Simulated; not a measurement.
```
Na Fe O
1.0
    10.49176    1.35443    2.61162
     0.82364   -1.35293   -2.60662
    -0.82553    4.54478   -2.61972
Na Fe O
4 4 8
Cartesian
  2.4156 3.0707 -2.6152
  7.2497 4.4244 -0.0061
  2.4166 1.4748 -0.0020
  8.0743 1.4755 0.0005
  0.4118 -0.6765 -1.3033
  5.2459 0.6772 1.3058
  -0.4128 2.2724 -1.3099
  5.2449 2.2731 -1.3074
  1.1532 2.7218 -4.6174
  5.9872 4.0755 -2.0082
  1.1541 1.1259 -2.0042
  6.8118 1.1266 -2.0017
  4.5026 0.4709 -0.6065
  9.3367 1.8245 2.0027
  3.6780 3.4197 -0.6130
  9.3357 3.4205 -0.6105
```

Space group C2/m (the symbol depends on the tolerance); Hubbard U of 4.79 eV on Fe d and 5.06 eV on O p only; spin-polarised.

Level of theory: DFT, PAW plane waves, PBE+U.

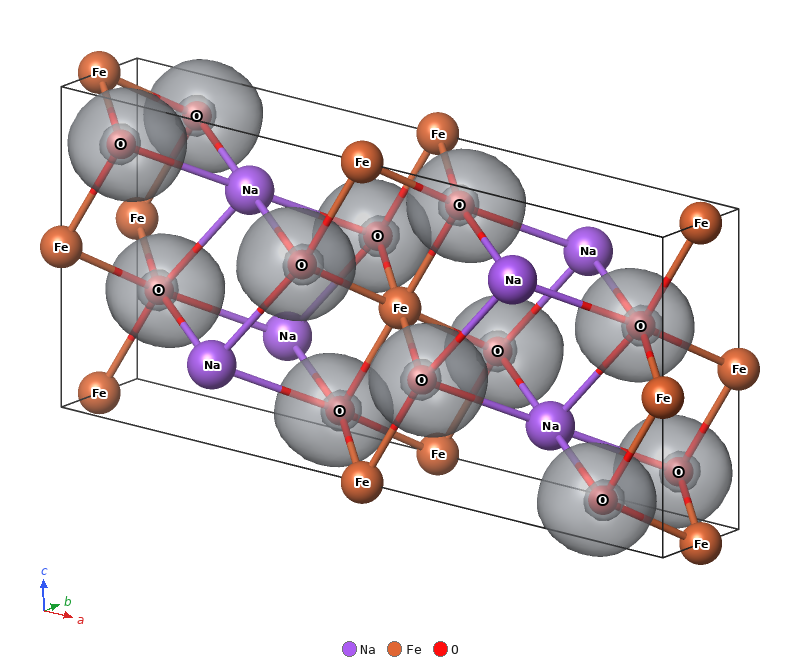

NaFeO2. Isosurface of the ELF at 0.65 (grey), seen slightly off an axis. Core shells and regions of very low density are left out. Sticks mark near contacts.

In a PAW calculation such maps are meaningful between the atoms, not at the nuclei.

> What do the ELF domains correspond to?

At this value the surface marks out eight regions wrapped around O (the valence shell of each), counted in one cell of 16 atoms. Regions shared between cells count once.

Values along some short contacts:
Fe–O (2.06 Å): the ELF peaks at about 0.80 in the valence shell of O, 0.6 Å from its nucleus, and is about 0.20 at the midpoint: no localised pair shows between them. Na–O (2.39 Å): the ELF peaks at about 0.85 in the valence shell of O, 0.6 Å from its nucleus, and is about 0.15 at the midpoint: a largely ionic contact.

The run behind this (8 atoms in its input) needed 8.1 min of wall time on 2 threads of Arm Neoverse V2, with a peak memory of 1 GiB. Launch command: `dft run input.yaml --threads 2 --pin off --max-ram 4096MiB --backend cpu --events-out ev --progress --plain --runs-dir out`. The host was shared, and the program was a development build.
